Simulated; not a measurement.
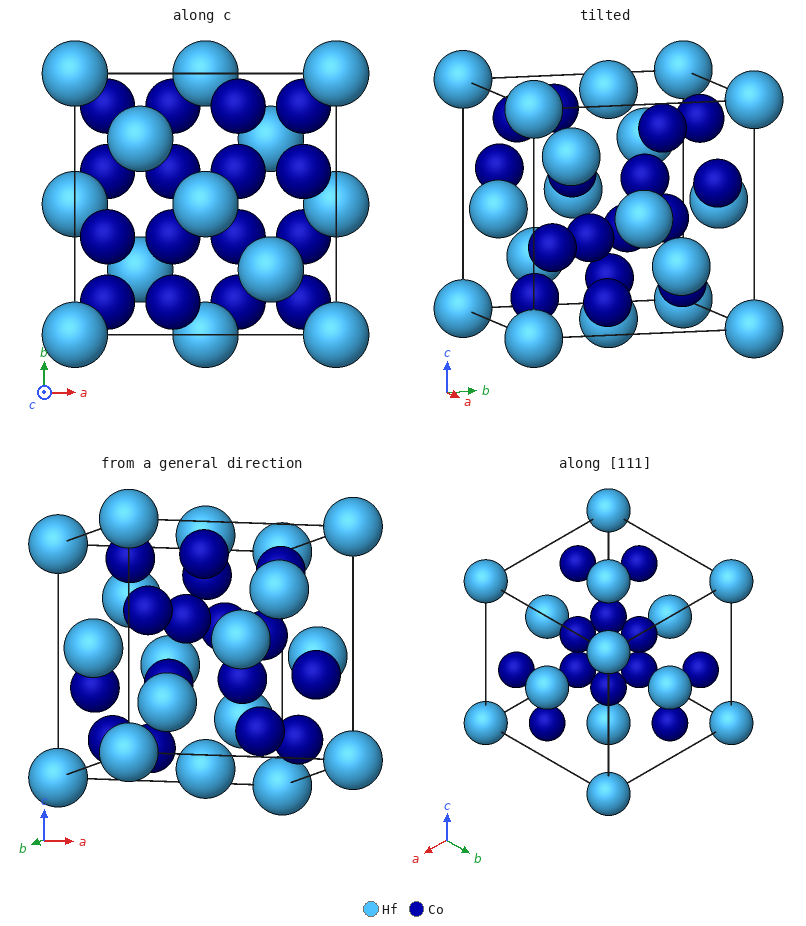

The image is a spheres-only drawing of a crystal, viewed along the c axis, slightly off an axis, from a general direction and along [111]. The wireframe shows the conventional unit cell.

Read off the composition.

Answer. HfCo2. The cell holds 8 Hf, 16 Co, counting shared atoms by their share.

What are the crystal system and the lattice centring?

Answer. Face-centred cubic.

State the space group and its number.

Answer. Fd-3m (No. 227), with Hf on 8a and Co on 16d.

To which structure type does it belong?

Answer. Cubic Laves phase (C15, MgCu₂ type).

The starting point was a structure as deposited in the Crystallography Open Database. This is the structure after a relaxation with the program, DFT PBE, scalar-relativistic, plane waves, PAW.

The PBE cell relaxation behind this (6 atoms in its input) needed 76 s of wall time on 2 threads of Arm Neoverse V1, with a peak memory of 0.63 GiB. The host was shared, so the time is rough. The program was a development build.
